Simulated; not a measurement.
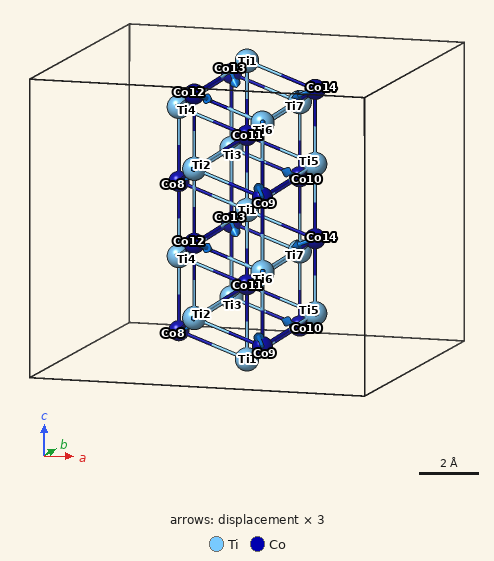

This is a relaxation of a wire of composition TiCo. The starting structure is drawn; blue arrows show the displacements (the part carried along by the change of the cell is left out), 3 times their true length.

A ball-and-stick model of the 2 repeat of the cell, with the vacuum cut short, seen slightly off an axis.

Case: wire along [1 1 1], 14 atoms a period.

Level of theory: DFT PBE, scalar-relativistic, plane waves, PAW.

Input
```yaml
crystal:
  lattice:
    - [13.9, 0.0, 0.0]
    - [0.0, 13.5, 0.0]
    - [0.0, 0.0, 5.171188875]
  atoms:
    - { symbol: Ti, position: [0.5, 0.5, 0.0] }
    - { symbol: Ti, position: [0.412312165, 0.3436200727, 0.3333333333] }
    - { symbol: Ti, position: [0.412312165, 0.6563799273, 0.3333333333] }
    - { symbol: Ti, position: [0.32462433, 0.5, 0.6666666667] }
    - { symbol: Ti, position: [0.67537567, 0.5, 0.3333333333] }
    - { symbol: Ti, position: [0.587687835, 0.3436200727, 0.6666666667] }
    - { symbol: Ti, position: [0.587687835, 0.6563799273, 0.6666666667] }
    - { symbol: Co, position: [0.32462433, 0.5, 0.1666666667], spin: 1.09 }
    - { symbol: Co, position: [0.587687835, 0.3436200727, 0.1666666667], spin: 1.09 }
    - { symbol: Co, position: [0.587687835, 0.6563799273, 0.1666666667], spin: 1.09 }
    - { symbol: Co, position: [0.5, 0.5, 0.5], spin: 1.09 }
    - { symbol: Co, position: [0.412312165, 0.3436200727, 0.8333333333], spin: 1.09 }
    - { symbol: Co, position: [0.412312165, 0.6563799273, 0.8333333333], spin: 1.09 }
    - { symbol: Co, position: [0.67537567, 0.5, 0.8333333333], spin: 1.09 }
basis:
  ecutwfc: 420
kpoints:
  mp_grid: { grid: [1, 1, 11] }
hamiltonian:
  xc: pbe
scf:
  occupations: { method: gaussian, width: 0.05 }
  lower_state_search: "off"
output:
  forces: true
  stress: true
  eigenvalues: true
  populations: true
  write_density: true
  write_potential: true
  elf: true
  volumetric_format: npy
magnetization:
  spin_polarized: true
relax:
  adjacent_minimum: "off"
  f_tol: 0.02
  max_steps: 45
  cell: { fix: [a, b, alpha, beta, gamma], stress_tol: 0.03 }
```

Launched with:
```bash
dft run input.yaml --threads 4 --pin off --max-ram 11264MiB --backend cpu --events-out ev --progress --plain --runs-dir out
```

**Atoms of which element are displaced furthest, and by how much?**

Cobalt: up to 0.31 Å, against 0.05 Å for titanium.

**What did the optimiser do to the structure, and how much energy did it gain?**

The energy falls by 2.922 eV per cell of the calculation in 11 accepted moves (15 points after the start). Largest force component: 1.9 eV/Å at the start, 0.0039 eV/Å at the end. The line search rejected the trial steps at points 7, 9 of the run, counted from 0. The SCF was repeated twice at an unchanged geometry on a basis and grid sized afresh for the cell, which shifted the energy by 5.8 meV per cell of the calculation at most. The largest moves, 0.31 Å, are those of Co8, Co9, Co10, Co12, Co13 and Co14. By element the largest moves are Co 0.31 Å, Ti 0.05 Å. Along the periodic axis the drawn cell goes c 10.342 → 9.621 Å (−7.0 %). Some distances before and after: Co10–Co11 2.986 → 2.612 Å, Ti1–Co10 2.586 → 2.334 Å, Ti1–Co11 2.586 → 2.405 Å, Ti2–Co8 2.586 → 2.429 Å. Among the angles between lasting bonds that change: Co9–Ti6–Co9 180.0° → 163.8°, Ti5–Co14–Ti5 180.0° → 163.9°, Ti6–Co14–Ti7 109.5° → 124.9°. The program noted that the starting moments weren't kept.

Limits of the set-up: the k-point mesh may be coarse for a cell with partly filled bands.

Time and hardware: the PBE cell relaxation behind this (14 atoms in its input) took 25 min of wall time on 4 threads of Arm Neoverse V2, with a peak memory of 3.3 GiB. The host was shared, and the program was a development build.
